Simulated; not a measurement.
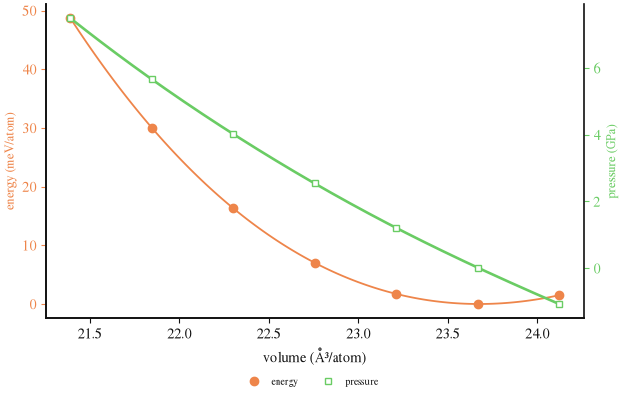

Plotted: energy and pressure against volume for ZnSe, space group F-43m (No. 216).

Cell as given: a = 4.008 Å, b = 4.008 Å, c = 4.008 Å, α = 60.00°, β = 60.00°, γ = 60.00°; 2 atoms.

Computed with an electronic-structure code: plane-wave DFT, no spin polarisation; energies at scaled volumes of the given cell, shape and fractions fixed, counted from the fit's minimum, third-order Birch-Murnaghan fit. Level: revPBE0.

| setting | value |
| --- | --- |
| k mesh | 4×4×4 |
| occupations | Fermi–Dirac |
| smearing width | 0.05 eV |
| potentials | built-in PAW |
| wave cutoff | 420 eV |
| density cutoff | 1680 eV |

**Give the fitted equation-of-state parameters.**

A third-order Birch–Murnaghan fit gives V0 = 23.68 Å³/atom, B0 = 58.7 GPa and B′ = 4.5.

**How does the pressure vary with volume?**

It falls from 7.49 GPa at volume 21.39 Å³/atom to −1.07 GPa at 24.12 Å³/atom, and changes sign near 23.68 Å³/atom.

Limits of the calculation: coarse k mesh; the functional was run on potentials made for another functional.

Time and hardware: the revPBE0 equation of state behind this (2 atoms in its input) took 78 s of wall time on 2 threads of Intel Xeon Platinum 8375C (Ice Lake). The host was shared with other jobs. The program was a development build.
